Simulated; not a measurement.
## ZnGa$_{2}$O$_{4}$: band-structure calculation (part 2 of 2)

Continued. System: ZnGa$_{2}$O$_{4}$ (Fd-3m, 14 atoms in the cell). Method: DFT PBE, spin-orbit coupling, plane waves, PAW; cutoff 420 eV, 6×6×6 k-mesh, Gaussian smearing of 0.02 eV. The structure derives from a Materials Project entry.

Geometry of the input (Å; fractional positions):
```
0.0000  4.2239  4.2239
4.2239  0.0000  4.2239
4.2239  4.2239  0.0000
Zn 0.5000  0.5000  0.5000
Zn 0.7500  0.7500  0.7500
Ga 0.1250  0.1250  0.6250
Ga 0.1250  0.6250  0.1250
Ga 0.6250  0.1250  0.1250
Ga 0.1250  0.1250  0.1250
O  0.8866  0.3402  0.8866
O  0.3634  0.3634  0.9098
O  0.3634  0.3634  0.3634
O  0.9098  0.3634  0.3634
O  0.8866  0.8866  0.8866
O  0.3402  0.8866  0.8866
O  0.3634  0.9098  0.3634
O  0.8866  0.8866  0.3402
```

### Output, continued
```
  k-point 0: bands = ["-10.7330", "-10.7330", "-9.3647", "-9.3647", "-9.2189", "-9.2189", "-9.2173", "-9.2173", "-9.2173", "-9.2173", "-8.9853", "-8.9853", "-8.9843", "-8.9843", "-8.9843", "-8.9843", "-5.1030", "-5.1030", "-5.1030", "-5.1030", "-5.0967", "-5.0967", "-5.0112", "-5.0112", "-5.0112", "-5.0112", "-4.7651", "-4.7651", "-4.7651", "-4.7651", "-4.7620", "-4.7620", "-4.6653", "-4.6653", "-4.6395", "-4.6395", "-4.6395", "-4.6395", "-4.5581", "-4.5581", "-4.5332", "-4.5332", "-4.5332", "-4.5332", "-4.4191", "-4.4191", "-4.4116", "-4.4116", "-4.4116", "-4.4116", "-3.9579", "-3.9579", "-3.9007", "-3.9007", "-3.9007", "-3.9007", "1.7329", "1.7329", "1.7922", "1.7922", "1.7922", "1.7922", "1.7922", "1.7922", "2.1425", "2.1425", "2.4639", "2.4639", "2.4639", "2.4639", "3.2943", "3.2943", "3.2943", "3.2943", "3.3460", "3.3460", "3.3460", "3.3460", "3.4583", "3.4583", "3.5795", "3.5795", "3.8223", "3.8223", "3.8223", "3.8223", "4.4814", "4.4814", "4.4814", "4.4814", "5.4496", "5.4496", "5.4496", "5.4496", "5.4790", "5.4790", "5.7630", "5.7630", "5.7984", "5.7984", "5.7984", "5.7984", "7.3736", "7.3736", "7.3736", "7.3736", "7.4050", "7.4050", "7.4111", "7.4111", "7.4111", "7.4111", "7.4165", "7.4165", "7.4216", "7.4216", "7.4216", "7.4216", "7.4855", "7.4855", "7.4988", "7.4988", "7.4988", "7.4988", "10.0019", "10.0019", "13.5583", "13.5583", "13.5829", "13.5829", "13.5829", "13.5829", "13.8955", "13.8955", "15.0710", "15.0710", "15.1073", "15.1073", "15.1073", "15.1073", "15.8659", "15.8659", "17.8913", "17.8913", "17.9312", "17.9312", "17.9312", "17.9312", "20.0367", "20.0367", "20.0367", "20.0367"]
  k-point 1: bands = ["-10.6635", "-10.6635", "-9.4353", "-9.4353", "-9.2171", "-9.2171", "-9.2147", "-9.2147", "-9.2134", "-9.2134", "-9.0224", "-9.0224", "-8.9926", "-8.9926", "-8.9921", "-8.9921", "-5.0952", "-5.0952", "-5.0906", "-5.0906", "-5.0694", "-5.0694", "-5.0096", "-5.0096", "-4.9928", "-4.9928", "-4.7721", "-4.7721", "-4.7685", "-4.7685", "-4.7625", "-4.7625", "-4.6515", "-4.6515", "-4.6402", "-4.6402", "-4.6217", "-4.6217", "-4.5552", "-4.5552", "-4.5303", "-4.5303", "-4.5198", "-4.5198", "-4.4297", "-4.4297", "-4.4169", "-4.4169", "-4.4137", "-4.4137", "-4.0024", "-4.0024", "-3.9586", "-3.9586", "-3.9147", "-3.9147", "1.8140", "1.8140", "1.8355", "1.8355", "1.8382", "1.8382", "1.9075", "1.9075", "2.1860", "2.1860", "2.5966", "2.5966", "2.6076", "2.6076", "3.3026", "3.3026", "3.3519", "3.3519", "3.3649", "3.3649", "3.3736", "3.3736", "3.5445", "3.5445", "3.6368", "3.6368", "3.7995", "3.7995", "3.8131", "3.8131", "4.4765", "4.4765", "4.4849", "4.4849", "5.2320", "5.2320", "5.4025", "5.4025", "5.4288", "5.4288", "5.7104", "5.7104", "5.7400", "5.7400", "5.8385", "5.8385", "6.8873", "6.8873", "7.1356", "7.1356", "7.1620", "7.1620", "7.1680", "7.1680", "7.2584", "7.2584", "7.2672", "7.2672", "7.3453", "7.3453", "7.4161", "7.4161", "7.4167", "7.4167", "7.5518", "7.5518", "7.5599", "7.5599", "10.6244", "10.6244", "13.7707", "13.7707", "13.8315", "13.8315", "13.8453", "13.8453", "14.1303", "14.1303", "14.8978", "14.8978", "15.4173", "15.4173", "15.4386", "15.4386", "16.1477", "16.1477", "17.7802", "17.7802", "17.8132", "17.8132", "17.9784", "17.9784", "19.8640", "19.8640", "19.8925", "19.8925"]
  k-point 2: bands = ["-10.4813", "-10.4813", "-9.6428", "-9.6428", "-9.2068", "-9.2068", "-9.2055", "-9.2055", "-9.2049", "-9.2049", "-9.0828", "-9.0828", "-9.0085", "-9.0085", "-9.0084", "-9.0084", "-5.0848", "-5.0848", "-5.0725", "-5.0725", "-5.0069", "-5.0069", "-4.9899", "-4.9899", "-4.9403", "-4.9403", "-4.8116", "-4.8116", "-4.7928", "-4.7928", "-4.7604", "-4.7604", "-4.6552", "-4.6552", "-4.6078", "-4.6078", "-4.5798", "-4.5798", "-4.5437", "-4.5437", "-4.5054", "-4.5054", "-4.4802", "-4.4802", "-4.4528", "-4.4528", "-4.4203", "-4.4203", "-4.4117", "-4.4117", "-4.1287", "-4.1287", "-4.0978", "-4.0978", "-3.9273", "-3.9273", "1.9241", "1.9241", "1.9366", "1.9366", "1.9748", "1.9748", "2.0589", "2.0589", "2.4636", "2.4636", "2.8778", "2.8778", "2.9459", "2.9459", "3.3513", "3.3513", "3.3750", "3.3750", "3.4474", "3.4474", "3.5556", "3.5556", "3.6197", "3.6197", "3.7560", "3.7560", "3.7615", "3.7615", "3.8560", "3.8560", "4.3115", "4.3115", "4.3373", "4.3373", "5.0114", "5.0114", "5.2584", "5.2584", "5.2930", "5.2930", "5.7627", "5.7627", "5.7938", "5.7938", "5.8347", "5.8347", "5.9555", "5.9555", "6.4817", "6.4817", "6.7249", "6.7249", "6.7309", "6.7309", "7.0167", "7.0167", "7.0214", "7.0214", "7.1945", "7.1945", "7.4118", "7.4118", "7.4156", "7.4156", "7.5971", "7.5971", "7.6010", "7.6010", "11.7616", "11.7616", "13.7905", "13.7905", "14.3098", "14.3098", "14.4665", "14.4665", "14.4774", "14.4774", "15.0530", "15.0530", "16.0161", "16.0161", "16.0309", "16.0309", "16.6917", "16.6917", "17.6449", "17.6449", "17.6908", "17.6908", "18.2297", "18.2297", "19.2429", "19.2429", "19.2919", "19.2919"]
  k-point 15: bands = ["-10.0247", "-10.0247", "-10.0244", "-10.0244", "-9.3073", "-9.3073", "-9.3070", "-9.3070", "-9.0996", "-9.0996", "-9.0983", "-9.0983", "-9.0417", "-9.0417", "-9.0413", "-9.0413", "-5.0497", "-5.0497", "-5.0417", "-5.0417", "-4.9677", "-4.9677", "-4.9430", "-4.9430", "-4.8750", "-4.8750", "-4.8743", "-4.8743", "-4.8186", "-4.8186", "-4.7946", "-4.7946", "-4.6286", "-4.6286", "-4.6036", "-4.6036", "-4.5269", "-4.5269", "-4.5135", "-4.5135", "-4.4853", "-4.4853", "-4.4816", "-4.4816", "-4.4679", "-4.4679", "-4.4483", "-4.4483", "-4.3055", "-4.3055", "-4.3019", "-4.3019", "-4.1097", "-4.1097", "-4.0950", "-4.0950", "2.0809", "2.0809", "2.1164", "2.1164", "2.1981", "2.1981", "2.2110", "2.2110", "2.9115", "2.9115", "3.0154", "3.0154", "3.2711", "3.2711", "3.3322", "3.3322", "3.3917", "3.3917", "3.4580", "3.4580", "3.7132", "3.7132", "3.7148", "3.7148", "4.1498", "4.1498", "4.2056", "4.2056", "4.2856", "4.2856", "4.3008", "4.3008", "4.6074", "4.6074", "4.6099", "4.6099", "4.7750", "4.7750", "4.8479", "4.8479", "5.0010", "5.0010", "5.0483", "5.0483", "5.9312", "5.9312", "5.9597", "5.9597", "6.2897", "6.2897", "6.2922", "6.2922", "6.4345", "6.4345", "6.4500", "6.4500", "6.9173", "6.9173", "6.9205", "6.9205", "7.1132", "7.1132", "7.1142", "7.1142", "7.4668", "7.4668", "7.4844", "7.4844", "13.7854", "13.7854", "13.7883", "13.7883", "14.4801", "14.4801", "14.4840", "14.4840", "15.4268", "15.4268", "15.4273", "15.4273", "16.6775", "16.6775", "16.6839", "16.6839", "17.5997", "17.5997", "17.6215", "17.6215", "18.5424", "18.5424", "18.5644", "18.5644", "19.2136", "19.2136", "19.2573", "19.2573"]
--- Löwdin populations: 14 sites ---
  site symbol       q [e]
     0     Zn     10.5087
     1     Zn     10.5087
     2     Ga     12.0514
     3     Ga     12.0514
     4     Ga     12.0514
     5     Ga     12.0514
     6      O      6.7775
     7      O      6.7775
     8      O      6.7775
     9      O      6.7775
    10      O      6.7775
    11      O      6.7775
    12      O      6.7775
    13      O      6.7775
  spilling = 0.004495 (of n_electrons = 124.000000)
```

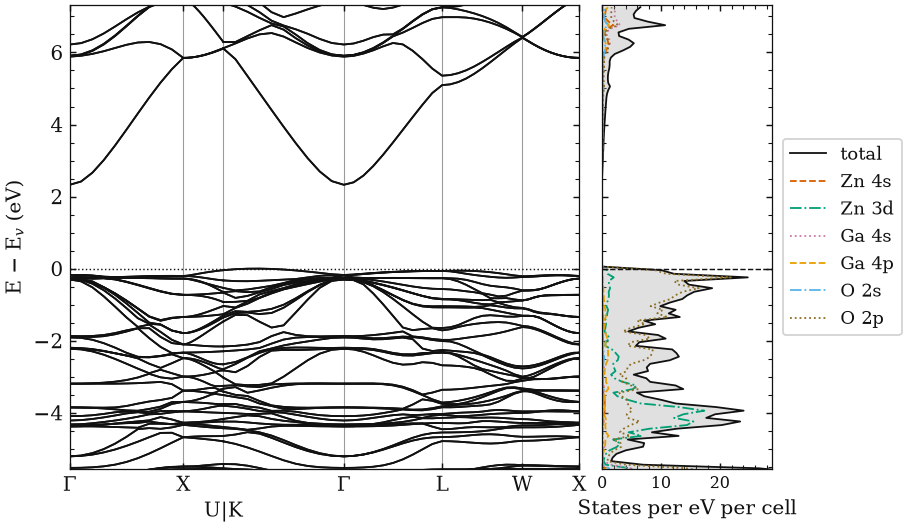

Figure 1. Band structure along Γ–X–U|K–Γ–L–W–X and density of states (projected on Löwdin-orthogonalised atomic shells), with energies from the valence-band top. There is a gap of 2.33 eV on this path, indirect, from between K and Γ to Γ.

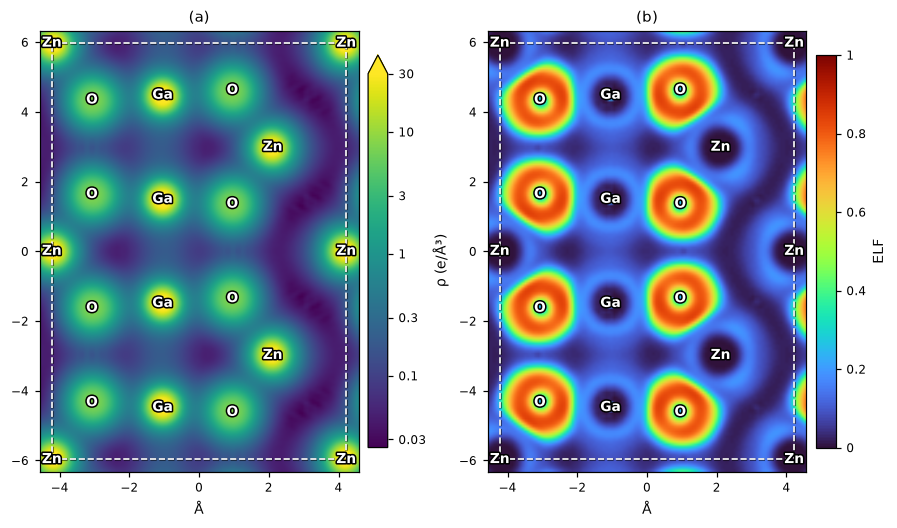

Figure 2. (a) valence charge density (pseudo); (b) ELF on the (101) plane of the conventional cell. Zn–O (2.00 Å): ρ at the midpoint is about 0.56 e/Å³; the ELF is about 0.25 at the midpoint. Ga–O (2.02 Å): ρ at the midpoint is about 0.57 e/Å³; the ELF is about 0.30 at the midpoint. Away from the nuclei the density in this plane falls to 0.03 e/Å³ at its lowest. The fields are those of the smooth PAW valence density.

### Results in brief

```json
{"quantity": "outcome", "value": "converged"}
{"quantity": "space group (tolerance 0.01 Å)", "value": "Fd-3m (227)"}
{"quantity": "electrons treated", "value": "124"}
{"quantity": "free energy", "value": "−26314.8975 eV"}
{"quantity": "Fermi energy", "value": "8.832 eV"}
{"quantity": "gap on the k-point mesh", "value": "2.34 eV"}
{"quantity": "gap on the band path", "value": "2.33 eV"}
{"quantity": "net moment of the cell", "value": "0.00 μB"}
{"quantity": "integrated absolute moment", "value": "0.00 μB"}
{"quantity": "pressure", "value": "0.01 GPa"}
{"quantity": "largest force (length of the vector)", "value": "under 0.001 eV/Å"}
{"quantity": "wall time", "value": "3 min (CPU time 12 min)"}
{"quantity": "peak memory", "value": "2.7 GiB"}
```

Hardware used: 4 threads of Arm Neoverse V1. The host was shared, and the program was a development build.
